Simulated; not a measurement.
Run report: TiAl3, geometry relaxation

The run: geometry relaxation of TiAl3 (I4/mmm, 4 atoms in the cell). Method and program: DFT r2SCAN, scalar-relativistic, plane waves, PAW, no spin polarisation.

The structure derives from a Materials Project entry.

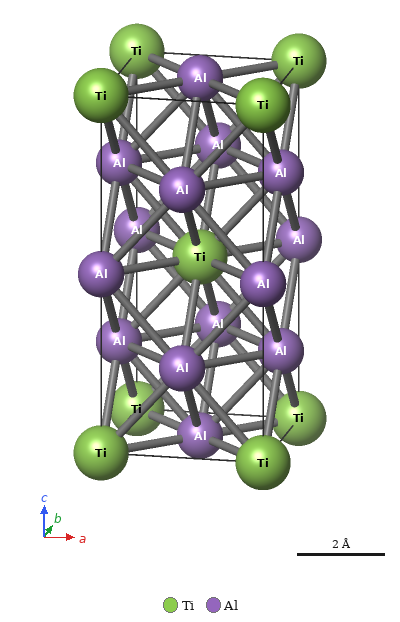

**Figure 1.** The starting structure (ball-and-stick view of the cell 2 times as large as that of the calculation, set on its symmetry axes, seen slightly off an axis). An atom can appear more than once, as a periodic image.

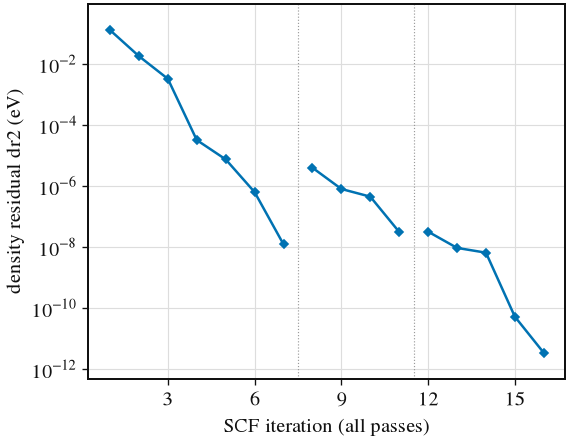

**Figure 2.** Convergence of the self-consistent field: density residual dr2 against the SCF iteration. The dotted lines part the SCF passes of the relaxation: geometry steps, rejected trials and re-solves on a re-selected basis. The passes take 7, 4 and 5 iterations.

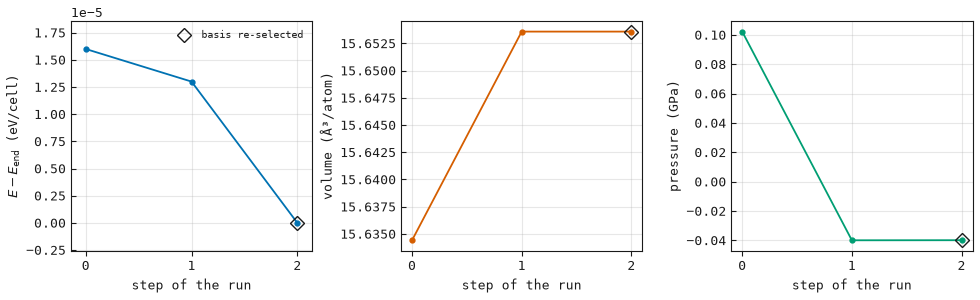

**Figure 3.** Progress of the relaxation, step by step (the first geometry is step 0 here and step 1 in the log). The energy falls by next to nothing (0.0 meV per cell of the calculation) in 1 geometry step. All forces vanish by symmetry, so only the cell relaxes. Pressure: 0.10 GPa at the start and −0.04 GPa at the end. No atom moves by more than 0.005 Å relative to the cell. Cell: a = b 3.822 → 3.824 Å (0.0 %), c 8.561 → 8.564 Å (0.0 %). Volume +0.1 %. The space group stays I4/mmm (No. 139). A last SCF at the same geometry on a re-selected plane-wave basis shifts the energy by next to nothing (0.0 meV per cell of the calculation). (Atoms are counted from 1 in the order of the input.)

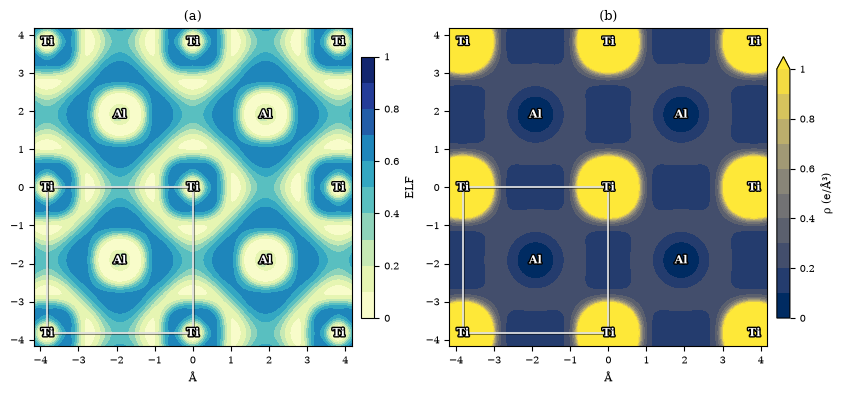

**Figure 4.** (a) ELF; (b) valence pseudo-density on the (001) plane of the conventional cell. Away from the nuclei the density in this plane falls to 0.15 e/Å³ at its lowest. The strong features right at Ti lie inside the PAW spheres (semicore, d or f shells) and say nothing about bonding. The plotted fields are those of the smooth pseudo-waves, so they aren't physical inside the PAW spheres.

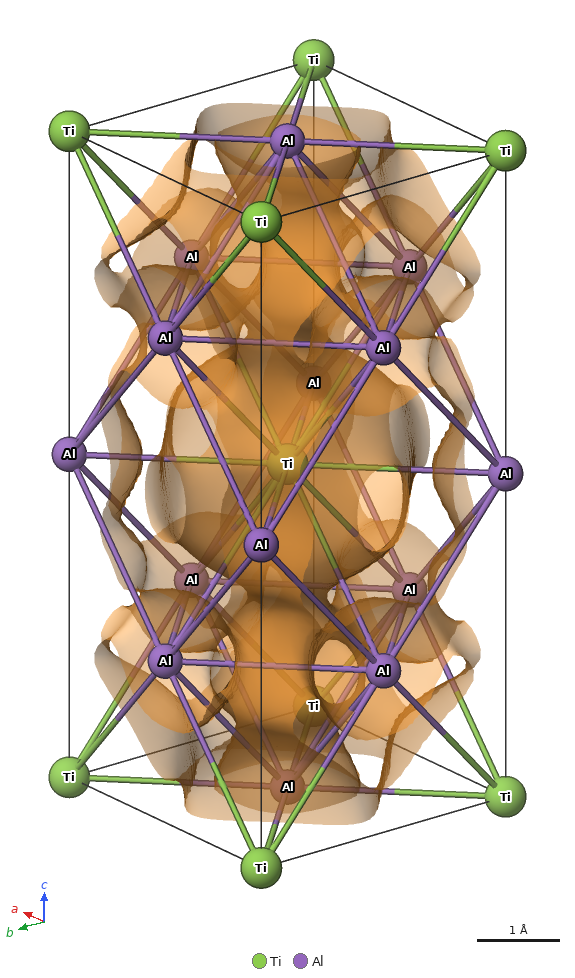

**Figure 5.** Isosurface of the ELF at 0.55 (orange), seen at an oblique angle. Core shells and regions of very low density are left out. Sticks mark near contacts. The outline is the cell set on symmetry axes. Profiles from the grid: Ti–Al (2.70 Å): the ELF is about 0.35 at the midpoint, as expected for metallic bonding. Al–Al (2.70 Å): the ELF peaks at about 0.70 between the atoms.

The input that produced these results follows, with the program's output.

Input file
```yaml
crystal:
  lattice:
    - [-1.9111067713, 1.9111067713, 4.2806687947]
    - [1.9111067713, -1.9111067713, 4.2806687947]
    - [1.9111067713, 1.9111067713, -4.2806687947]
  atoms:
    - { symbol: Ti, position: [0.0, 0.0, 0.0] }
    - { symbol: Al, position: [0.5, 0.5, 0.0] }
    - { symbol: Al, position: [0.75, 0.25, 0.5] }
    - { symbol: Al, position: [0.25, 0.75, 0.5] }
basis:
  ecutwfc: 500
kpoints:
  mp_grid: { grid: [16, 16, 16] }
hamiltonian:
  xc: r2scan
scf:
  occupations: { method: gaussian, width: 0.1 }
output:
  forces: true
  stress: true
  eigenvalues: true
  write_density: true
  write_potential: true
  elf: true
  volumetric_format: npy
relax:
  adjacent_minimum: "off"
  f_tol: 0.005
  max_steps: 80
  cell: { stress_tol: 0.05 }
```

Command:
```bash
dft run input.yaml --threads 2 --pin off --max-ram 5120MiB --backend cpu --events-out ev --progress --plain --runs-dir out
```

Output
```
Engine: dft, x86_64-unknown-linux-gnu
Pseudopotentials: kind: paw
Pseudopotential: Ti, paw, valence charge 12, recommended cutoff 500 eV (meta_gga), Ti.paw
Pseudopotential: Al, paw, valence charge 3, recommended cutoff 500 eV (meta_gga), Al.paw
Functional definition: r2SCAN
  parameter k0 = 0.174
  parameter k1 = 0.065
  parameter a1 = 4.9479
  exchange = r2scan_x(k0 = k0, k1 = k1, a1 = a1)
  correlation = r2scan_c
Crystal: 4 atoms, lattice volume = 62.538 Å³
Basis set: ecut = 500 eV, 1555 PW (Γ), exchange–correlation on 160×160×160 points (64 copies of the dense FFT grid, shifted against one another)
Bands: 15, of which v1, the nominal top of the filled ones, is band 11 counted from 1 (10 counted from 0)
Symmetry: 16 space group operations
Space group: I4/mmm (ITA 139), of the structure as read, at distance tolerance 4.0e-5 Å
k-points: 349 of 4096
Non-local potential: Ti, projectors of the file, l = 0: 3, l = 1: 2, l = 2: 3, l = 3: 1
Non-local potential: Al, projectors of the file, l = 0: 2, l = 1: 2, l = 2: 1
PAW form: soft (Blöchl's): semilocal exchange-correlation on the pseudo side does not see the compensation charge
PAW frozen core: Ti, regenerated for the run's functional (the file was generated under x = pbe(κ = 0.804, μ = 0.2195149727645171), c = pbe(β = 0.06672455060314922))
PAW frozen core: Al, regenerated for the run's functional (the file was generated under x = pbe(κ = 0.804, μ = 0.2195149727645171), c = pbe(β = 0.06672455060314922))
PAW one-centre angular grid: Ti, 590 points (default); XC on 160 Gauss nodes
PAW one-centre angular grid: Al, 302 points (default); XC on 160 Gauss nodes
Initial density: superposition of atomic densities (neutral atoms: chi_scale 0, normalization atom), corrected by the library's trained network
Initial wavefunctions: pseudopotential atomic-orbital guess
Functional: x = r2scan, c = r2scan; τ floored in thin density (d = 2e-4 eV/Å³)
SCF iter   1: F=—  HF=-4127.309497 eV  |F-HF|=—  |Δ(HF+E_count)|=         —  Δρ=1.25e-2  dr2=1.30e-1  dr2_τ=2.77e-2  ethr=1.77e-3  ⟨swp⟩=5.4  Hψ=30536  notcnv=0
preconditioner: auto → Kerker (q_TF=auto, 2.275 Å⁻¹)  [metal: Δε(μ)=0.003 eV  Ē_g=6.025 eV  σ=0.100 eV  W_gap=0.01  n_scr=10 (ndim 8)  ℏωp=16.9 eV  f_vac=0.000  D(μ)=1.58/eV (n_scr^D=10)]
SCF iter   2: F=—  HF=-4127.349025 eV  |F-HF|=—  |Δ(HF+E_count)|=   3.95e-2  Δρ=4.90e-3  dr2=1.82e-2  dr2_τ=3.42e-3  ethr=6.19e-4  ⟨swp⟩=2.6  Hψ=12914  notcnv=0  defer=77
SCF iter   3: F=—  HF=-4127.348030 eV  |F-HF|=—  |Δ(HF+E_count)|=   9.95e-4  Δρ=2.38e-3  dr2=3.29e-3  dr2_τ=7.72e-5  ethr=8.68e-5  ⟨swp⟩=2.1  Hψ=7500  notcnv=0  defer=77
SCF iter   4: F=—  HF=-4127.348007 eV  |F-HF|=—  |Δ(HF+E_count)|=   2.30e-5  Δρ=2.40e-4  dr2=3.24e-5  dr2_τ=2.78e-6  ethr=1.57e-5  ⟨swp⟩=2.7  Hψ=8409  notcnv=0  defer=77
SCF iter   5: F=—  HF=-4127.348041 eV  |F-HF|=—  |Δ(HF+E_count)|=   3.34e-5  Δρ=1.01e-4  dr2=7.54e-6  dr2_τ=3.68e-7  ethr=1.54e-7  ⟨swp⟩=2.0  Hψ=7460  notcnv=0  defer=77
SCF iter   6: F=—  HF=-4127.348039 eV  |F-HF|=—  |Δ(HF+E_count)|=   1.52e-6  Δρ=2.60e-5  dr2=6.38e-7  dr2_τ=1.85e-8  ethr=3.59e-8  ⟨swp⟩=1.8  Hψ=6775  notcnv=0  defer=77
SCF iter   7: F=-4127.348039 eV  HF=-4127.348039 eV  |F-HF|=4.64e-9  |Δ(HF+E_count)|=   7.85e-8  Δρ=4.00e-6  dr2=1.24e-8  dr2_τ=4.30e-10  ethr=4.76e-10  ⟨swp⟩=8.8  Hψ=33750  notcnv=0
SCF 1 converged in 7 iterations: F = -4127.348039 eV  dr2 = 1.24e-8
  greatest PAW one-centre occupation: 1.001 electrons in one spin orbital (limit 2), on the Ti atom at site 0 (counted from 0), in its partial waves of l = 1
relax step   1: F+E_penalty+E_count = -4127.34803892 eV  Δ(F+E_penalty+E_count) = +0.000e0 eV  max|allowed force component| = 8.674e-19 eV/Å  Δτ_max = 0.0000 Å  P = +0.102 GPa  Ω = 62.538 Å³  (7 SCF iters, dr2 threshold 1.00e-7 eV, accepted)
Crystal: 4 atoms, lattice volume = 62.614 Å³
Initial density: handed on by an earlier stage of this run
Initial wavefunctions: those handed on with the density
iter 1 solved again at ethr=1.99e-8 eV; its pass at ethr=3.10e-3 eV (dr2=4.19e-6 eV) is discarded
SCF iter   1: F=—  HF=-4127.348022 eV  |F-HF|=—  |Δ(HF+E_count)|=         —  Δρ=4.95e-5  dr2=4.02e-6  dr2_τ=1.33e-5  ethr=1.99e-8  ⟨swp⟩=2.0  Hψ=32073  notcnv=0
preconditioner: auto → Kerker (q_TF=auto, 2.274 Å⁻¹)  [metal: Δε(μ)=0.005 eV  Ē_g=5.927 eV  σ=0.100 eV  W_gap=0.03  n_scr=10 (ndim 8)  ℏωp=16.9 eV  f_vac=0.000  D(μ)=1.64/eV (n_scr^D=10)]
SCF iter   2: F=—  HF=-4127.348042 eV  |F-HF|=—  |Δ(HF+E_count)|=   2.05e-5  Δρ=3.39e-5  dr2=8.09e-7  dr2_τ=7.16e-8  ethr=1.91e-8  ⟨swp⟩=2.0  Hψ=8894  notcnv=0
SCF iter   3: F=—  HF=-4127.348042 eV  |F-HF|=—  |Δ(HF+E_count)|=   1.64e-7  Δρ=1.95e-5  dr2=4.53e-7  dr2_τ=1.55e-8  ethr=3.85e-9  ⟨swp⟩=2.4  Hψ=7472  notcnv=0
SCF iter   4: F=-4127.348042 eV  HF=-4127.348042 eV  |F-HF|=2.13e-8  |Δ(HF+E_count)|=   9.37e-8  Δρ=4.69e-6  dr2=3.16e-8  dr2_τ=1.65e-9  ethr=1.67e-10  ⟨swp⟩=5.1  Hψ=27236  notcnv=0
SCF 2 converged in 4 iterations: F = -4127.348042 eV  dr2 = 3.16e-8
relax step   2: F+E_penalty+E_count = -4127.34804186 eV  Δ(F+E_penalty+E_count) = -2.948e-6 eV  max|allowed force component| = 1.301e-18 eV/Å  Δτ_max = 0.0000 Å  P = -0.040 GPa  Ω = 62.614 Å³  energy of the carried Pulay correction = -1.323e-5 eV  (4 SCF iters, dr2 threshold 3.52e-8 eV, accepted)
Initial wavefunctions: pseudopotential atomic-orbital guess (no wavefunctions were taken with the density)
iter 1 solved again at ethr=7.23e-8 eV; its pass at ethr=3.10e-3 eV (dr2=1.52e-5 eV) is discarded
SCF iter   1: F=—  HF=-4127.348055 eV  |F-HF|=—  |Δ(HF+E_count)|=         —  Δρ=1.00e-5  dr2=3.23e-8  dr2_τ=1.57e-9  ethr=7.23e-8  ⟨swp⟩=2.8  Hψ=43394  notcnv=0
preconditioner: auto → Kerker (q_TF=auto, 2.274 Å⁻¹)  [metal: Δε(μ)=0.005 eV  Ē_g=5.926 eV  σ=0.100 eV  W_gap=0.03  n_scr=10 (ndim 8)  ℏωp=16.9 eV  f_vac=0.000  D(μ)=1.64/eV (n_scr^D=10)]
SCF iter   2: F=—  HF=-4127.348055 eV  |F-HF|=—  |Δ(HF+E_count)|=   3.22e-7  Δρ=5.52e-6  dr2=9.48e-9  dr2_τ=1.73e-9  ethr=1.54e-10  ⟨swp⟩=2.1  Hψ=6369  notcnv=0
SCF iter   3: F=—  HF=-4127.348055 eV  |F-HF|=—  |Δ(HF+E_count)|=   2.75e-8  Δρ=2.44e-6  dr2=6.61e-9  dr2_τ=3.32e-10  ethr=4.52e-11  ⟨swp⟩=3.0  Hψ=9046  notcnv=0
SCF iter   4: F=—  HF=-4127.348055 eV  |F-HF|=—  |Δ(HF+E_count)|=   1.66e-9  Δρ=8.76e-7  dr2=5.28e-11  dr2_τ=5.10e-11  ethr=3.15e-11  ⟨swp⟩=2.2  Hψ=6535  notcnv=0
SCF iter   5: F=-4127.348055 eV  HF=-4127.348055 eV  |F-HF|=1.82e-12  |Δ(HF+E_count)|=   1.05e-9  Δρ=6.51e-8  dr2=3.45e-12  dr2_τ=4.47e-13  ethr=1.00e-12  ⟨swp⟩=5.1  Hψ=20198  notcnv=0
SCF 3 converged in 5 iterations: F = -4127.348055 eV  dr2 = 3.45e-12
relax step   3: F+E_penalty+E_count = -4127.34805527 eV  Δ(F+E_penalty+E_count) = -1.340e-5 eV  max|allowed force component| = 6.939e-18 eV/Å  Δτ_max = 0.0000 Å  P = -0.040 GPa  Ω = 62.614 Å³  stress off target by 4.53e-2 GPa  SCF on the basis re-selected at this cell (its energy is not comparable with the rows above)  (5 SCF iters)
basis re-selected at this cell: Δ(F+E_penalty+E_count) = -1.340e-5 eV, ΔP = +0.000 GPa vs the last step (what re-selecting the basis moved, of the pressure what is left beyond the Pulay correction that the steps carried, after the strain that the cell walked since its last selection, with what the two solves' SCF thresholds leave and, on support functions, any second-order correction that the steps lacked; it is no measure of the basis error at this ecutwfc). This SCF's stress stands 4.53e-2 GPa from its target on what of the cell is left free (relax.cell.stress_tol is 5.00e-2 GPa) and its largest allowed force component is 6.94e-18 eV/Å (relax.f_tol is 5.00e-3 eV/Å): within both
SCF converged after 5 iterations
Free energy (F): -4127.348055 eV
Harris-Foulkes:  -4127.348055 eV  (|F-HF|=1.82e-12)
Internal energy: -4127.339843 eV  (E = F + TS)
E sigma→0 (E₀):  -4127.343949 eV
Entropy (-TS):   -0.008212 eV (-2.053 meV/atom)
Fermi energy:    9.703011 eV
--- Per-component energies (eV) ---
  E_band       = -166.087314
  E_kinetic    = 345.049409
  E_local      = -1184.070554  (includes V_loc(G=0)·N_el)
  E_nonlocal   = 37.656154
  E_hartree    = 521.298368
  E_xc         = -204.746828
  E_vxc        = -228.342887  (∫ρ·V_xc dr)
  E_paw        = -2477.168807  (= ΣΔE_a)
  E_vpaw       = -191.717298  (= ΣTr[D̂ρ^β])
  E_aug_tail   = 0.000093  (compensation charges beyond the density's cutoff)
  E_vtau       = 12.740967  (kinetic-family band-sum trace: ∫τ·v_τ [+ j·A + Jᵃ·Aᵃ] dr)
  E_ewald      = -1164.923897
  E_core_change = -0.433781  (= ΣΔE_core)
  E_smearing   = -0.008212  (= −TS)
  E_closure    = 0.000000  (closes the sum)
  Σ components = -4127.348055   (vs F -4127.348055, Δ=0.00e0)
--- Forces (eV/Å), atoms counted from 1 ---
  atom   1  Ti     0.00000000     0.00000000     0.00000000
  atom   2  Al    -0.00000000     0.00000000     0.00000000
  atom   3  Al     0.00000000     0.00000000     0.00000000
  atom   4  Al    -0.00000000     0.00000000     0.00000000
  max |Σ_I F_I| component: 1.73e-18 eV/Å
--- Stress (GPa, compression-positive) ---
       -0.037169       0.000000       0.000000
        0.000000      -0.037169      -0.000000
        0.000000      -0.000000      -0.045327
  P = ⅓ Tr σ = -0.0399 GPa (-0.399 kbar)
--- Band table (eV; the first three rows and the last of 349) ---
  k-point 0: bands = ["-49.1375", "-24.3936", "-24.3936", "-24.3261", "-1.0506", "6.7301", "6.8049", "8.2357", "8.3803", "8.3803", "10.5610", "11.4585", "11.4585", "11.8851", "12.5749"]
  k-point 1: bands = ["-49.1373", "-24.3948", "-24.3946", "-24.3260", "-0.9641", "6.7612", "6.8024", "8.1244", "8.1277", "8.3522", "10.1468", "11.5754", "11.6206", "11.7892", "12.7886"]
  k-point 2: bands = ["-49.1370", "-24.3980", "-24.3974", "-24.3255", "-0.7063", "6.6302", "7.0077", "7.5519", "7.8549", "8.2945", "9.3414", "11.6857", "11.8145", "11.8298", "13.0640"]
  k-point 348: bands = ["-49.1374", "-24.3939", "-24.3939", "-24.3296", "0.6680", "1.6193", "7.6446", "8.6424", "8.6424", "9.4177", "10.4803", "10.4803", "10.6896", "12.9176", "14.9677"]
--- Relaxed structure (2 steps of the walk, 2 accepted, 1 SCFs on fresh bases) ---
  F+E_penalty+E_count = -4127.34805527 eV   max|allowed force component| = 6.939e-18 eV/Å   (the final SCF, on the basis selected at the relaxed cell)
  cell:  # Å, volume = 62.6144 Å³
    - [-1.9120003554161975, 1.9120003554161975, 4.28191503651913]
    - [1.9120003554161975, -1.9120003554161975, 4.28191503651913]
    - [1.9120003554161975, 1.9120003554161975, -4.28191503651913]
  atoms:
    - { symbol: Ti, position: [0.0, 0.0, 0.0] }
    - { symbol: Al, position: [0.5, 0.5, 1.4003102832567193e-35] }
    - { symbol: Al, position: [0.75, 0.25, 0.5] }
    - { symbol: Al, position: [0.25, 0.75, 0.5] }
```

Trajectory as extended XYZ (Å, eV, eV/Å), 3 frames, from step=1 to step=3
```
4
Lattice="-1.9111 1.9111 4.2807 1.9111 -1.9111 4.2807 1.9111 1.9111 -4.2807" Properties=species:S:1:pos:R:3:forces:R:3 step=1 energy=-4127.34804 pressure_GPa=0.10
Ti    0.0000    0.0000    0.0000    0.0000   0.0000   0.0000
Al    0.0000    0.0000    4.2807    0.0000   0.0000   0.0000
Al    0.0000    1.9111    2.1403    0.0000   0.0000   0.0000
Al    1.9111    0.0000    2.1403    0.0000   0.0000   0.0000
4
Lattice="-1.9120 1.9120 4.2819 1.9120 -1.9120 4.2819 1.9120 1.9120 -4.2819" Properties=species:S:1:pos:R:3:forces:R:3 step=2 energy=-4127.34804 pressure_GPa=-0.04
Ti    0.0000    0.0000    0.0000    0.0000   0.0000   0.0000
Al    0.0000    0.0000    4.2819    0.0000   0.0000   0.0000
Al    0.0000    1.9120    2.1410    0.0000   0.0000   0.0000
Al    1.9120    0.0000    2.1410    0.0000   0.0000   0.0000
4
Lattice="-1.9120 1.9120 4.2819 1.9120 -1.9120 4.2819 1.9120 1.9120 -4.2819" Properties=species:S:1:pos:R:3:forces:R:3 step=3 energy=-4127.34806 pressure_GPa=-0.04
Ti    0.0000    0.0000    0.0000    0.0000   0.0000   0.0000
Al    0.0000    0.0000    4.2819    0.0000   0.0000   0.0000
Al    0.0000    1.9120    2.1410    0.0000   0.0000   0.0000
Al    1.9120    0.0000    2.1410    0.0000   0.0000   0.0000
```

Key numbers

```csv
quantity,value
outcome,converged
space group (tolerance 0.01 Å),I4/mmm (139)
electrons treated,21
free energy,−4127.3481 eV
Fermi energy,9.703 eV
gap on the k-point mesh,none (metallic)
pressure,−0.04 GPa
final volume,62.61 Å³
largest force (length of the vector) at the end,under 0.001 eV/Å
final cell,"a = 5.064 Å, b = 5.064 Å, c = 5.064 Å, α = 135.64°, β = 135.64°, γ = 64.54°"
hardware,"2 threads of Intel Xeon @ 2.50GHz (Skylake/Cascade Lake), 189 GiB of memory available, shared host"
wall time,2.1 min (CPU time 4.1 min)
peak memory,0.98 GiB
```
